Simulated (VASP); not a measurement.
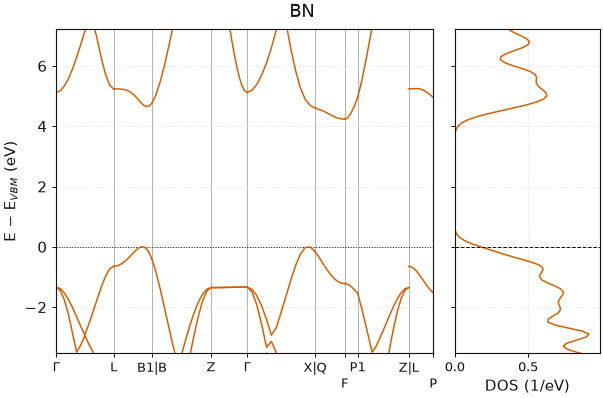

Band structure and density of states. Energies are counted from the top of the valence band. The DOS curve is built from the levels of the k mesh with Gaussians 0.55 eV wide, which also blur the band edges; ripples of that width can come from the mesh.

What lattice type does the k path imply?

A rhombohedral lattice: the path Γ–L–B1|B–Z–Γ–X|Q–F–P1–Z|L–P runs through the special points of its Brillouin zone.

Calculation on BN, space group R3m (No. 160), 2 atoms in the primitive cell; a = 2.502 Å, c = 10.119 Å (hexagonal axes).

Level of theory: PBE, VASP PAW PBE potentials, release 64 (N, B), no spin polarisation, no spin-orbit coupling, 12×12×12 k mesh, 500 eV cutoff; code VASP 6.6.1.

What does the band structure say about the gap?

An insulator. The gap along this path is 4.24 eV and indirect, from the valence-band top between L and B1 to the conduction-band bottom at F; the smallest direct gap is 4.70 eV, between L and B1.

What are the direct gaps at P, P1 and F?

The direct gaps are 6.49 eV at P, 6.49 eV at P1 and 5.45 eV at F.

Where is the tallest peak of the filled states in the window?

Within the window shown, the tallest peak of the filled states lies 2.9 eV under the valence-band top, at about 0.92 states per eV and cell.

LDA, GGA and most meta-GGA functionals understate gaps. The usual form of BN is layered hexagonal. In reduced coordinates of the cell that was run, L is (0.5, 0, 0), B1 is (0.5, 0.197, −0.197), B is (0.803, 0.5, 0.197), Z is (0.5, 0.5, 0.5), X is (0.349, 0, −0.349), Q is (0.651, 0.349, 0), F is (0.5, 0.5, 0), P1 is (0.651, 0.651, 0.197) and P is (0.803, 0.349, 0.349).

Time and hardware: the PBE band structure behind this (2 atoms in its input) took 74 s of wall time on one MPI rank of Intel Xeon Platinum 8259CL (Skylake/Cascade Lake). Launch command: `mpirun -np 1 vasp_std > vasp.out`. The host was shared with other jobs, which can slow a run.
